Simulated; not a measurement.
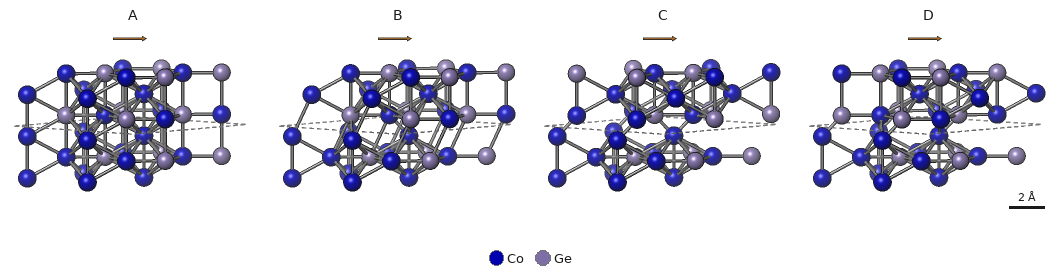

A scan of solid Co2Ge (P6_3/mmc): the crystal above a cut along the (0 0 1) plane of the conventional cell (between a plane of Co below and one of Co/Ge above, 1.23 Å apart) is slid rigidly by fractions of an in-plane lattice vector 6.84 Å long (a generalised stacking fault). One cut stands in each cell, which starts 9.9 Å high; nothing is relaxed, and the dashed outline marks the cut, the arrow on top the direction of slip. A ball-and-stick model of the layers on both sides of the cut, seen from the side, nearly along the cut plane.

Level of theory: DFT PBEsol, scalar-relativistic, plane waves, PAW. Set-up: plane-wave cutoff 420 eV; k-point mesh 14 × 14 × 5; occupations gaussian; smearing width 0.15 eV; no spin polarisation. Energies (free energies at the smearing named) are counted from the relaxed crystal.

**Rank the frames from lowest to highest energy.**

Lowest first: A (the slip 0.00, 0 mJ/m²), B (the slip 0.167, 5043 mJ/m²), D (the slip 0.833, 5785 mJ/m²), C (the slip 0.50, 10458 mJ/m²). Over the whole scan: the curve starts and ends at zero, since a full lattice vector restores the crystal. Its highest computed point is 10458 mJ/m² at slip 0.50. The points are too sparse to place its extrema closely. Relaxation across the fault would lower the values.

Limits of the set-up: an element that often carries a moment was run without spin polarisation.

Cost: 4 of the runs behind this (PBEsol single point; inputs of 12 atoms) needed 47 s to 5.6 min of wall time each, on 2 threads of Arm Neoverse V2. Launch command: `dft run input.yaml --threads 2 --pin off --max-ram 5120MiB --backend cpu --events-out ev --progress --plain --runs-dir out`. The hosts were shared, and the program was a development build.
